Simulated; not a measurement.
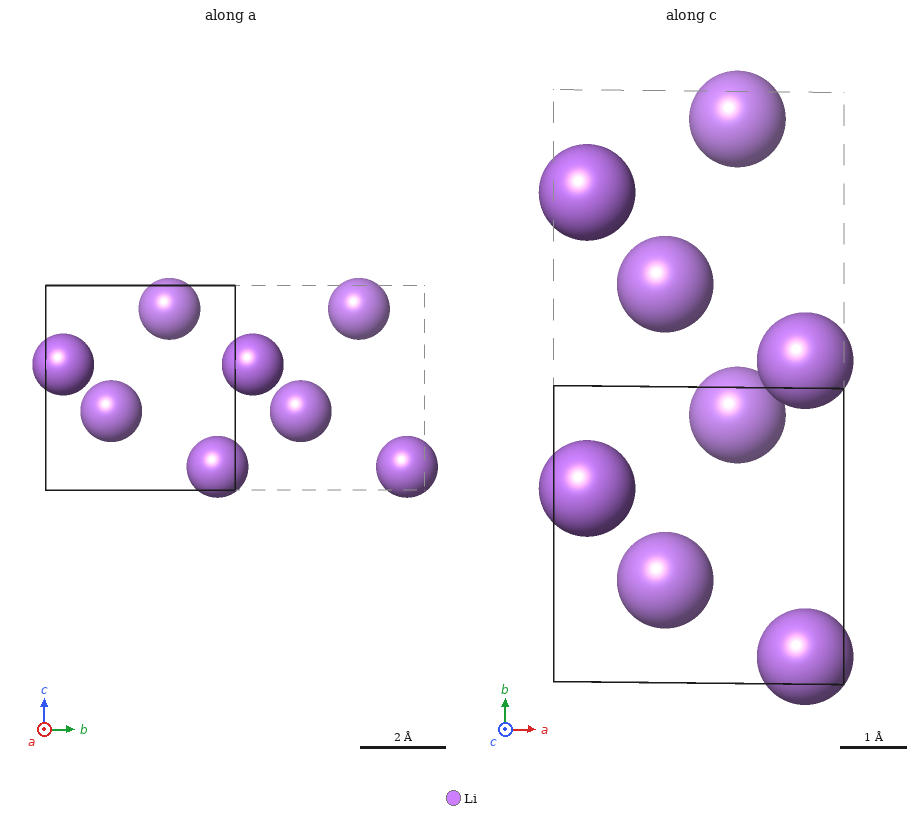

This spheres-only model is shown along the a axis and along the c axis. One simulation cell is drawn solid; the view covers 1×2×1 cells.

Input file:
```yaml
crystal:
  lattice:
    - [4.4070005438, -0.0232967229, 0.0]
    - [-0.0232967229, 4.4934166862, 0.0]
    - [0.0, 0.0, 4.851108245]
  atoms:
    - { symbol: Li, position: [0.8665902, 0.0930413522, 0.6139783506] }
    - { symbol: Li, position: [0.3844707495, 0.3463779993, 0.3860216494] }
    - { symbol: Li, position: [0.1155292505, 0.6536220007, 0.8860216494] }
    - { symbol: Li, position: [0.6334098, 0.9069586478, 0.1139783506] }
basis:
  ecutwfc: 420
kpoints:
  mp_grid: { grid: [8, 8, 8] }
hamiltonian:
  xc: pbe
scf:
  occupations: { method: gaussian, width: 0.1 }
output:
  forces: true
  stress: true
  eigenvalues: true
```

Run with an electronic-structure code, DFT PBE, scalar-relativistic, plane waves, PAW and these settings: a 420 eV plane-wave basis, k-grid 8×8×8, Gaussian smearing of 0.1 eV, no spin polarisation.

**What does the calculation say: metal or gapped?**

No gap: in this calculation bands cross the Fermi level.

**What is the computed pressure?**

The computed pressure is -0.4 GPa (stretched: it would shrink). The stress isn't hydrostatic: its largest component is 1.4 GPa in size.

Origin of the cell: a structure listed in the Materials Project. The cell was then strained or its atoms displaced on purpose. The program was used for an electronic-structure calculation on it.

The PBE single point behind this (4 atoms in its input) took 11 s (wall time) on one thread (processor not recorded). The program was a development build.
